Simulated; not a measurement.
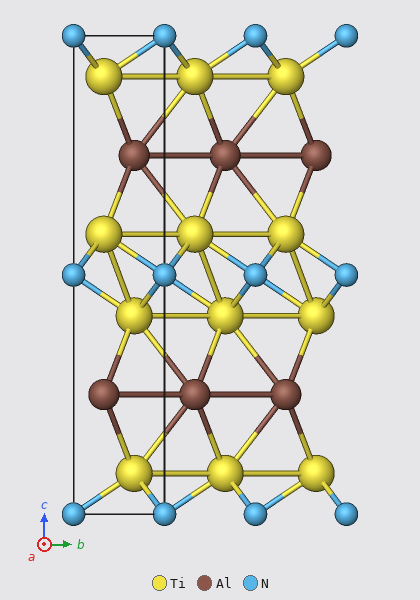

Projection along an edge of the hexagonal mesh, stacking direction c upwards. Every atom sits on one of the three columns of the mesh; call them A, B, C in the order in which they first turn up. The sequence starts with the first layer at or above the cell's origin.

System Ti₂AlN; source of the atomic positions: coordinates from a relaxation with the program, DFT PBE, scalar-relativistic, plane waves, PAW.

Give the sequence of layers in one repeat, with element and column.

Answer. N(A) – Ti(B) – Al(C) – Ti(B) – N(A) – Ti(C) – Al(B) – Ti(C) (eight layers in 13.64 Å).

Heights of the layers:

```csv
layer,atoms (column),height (Å),to next (Å)
1,N(A),0.00,1.16
2,Ti(B),1.16,2.25
3,Al(C),3.41,2.25
4,Ti(B),5.66,1.16
5,N(A),6.82,1.16
6,Ti(C),7.98,2.25
7,Al(B),10.23,2.25
8,Ti(C),12.47,1.16
```

The PBE cell relaxation behind this (8 atoms in its input) needed 81 s on one thread of Intel Xeon Platinum 8375C (Ice Lake). The host was shared with other jobs. The program was a development build.
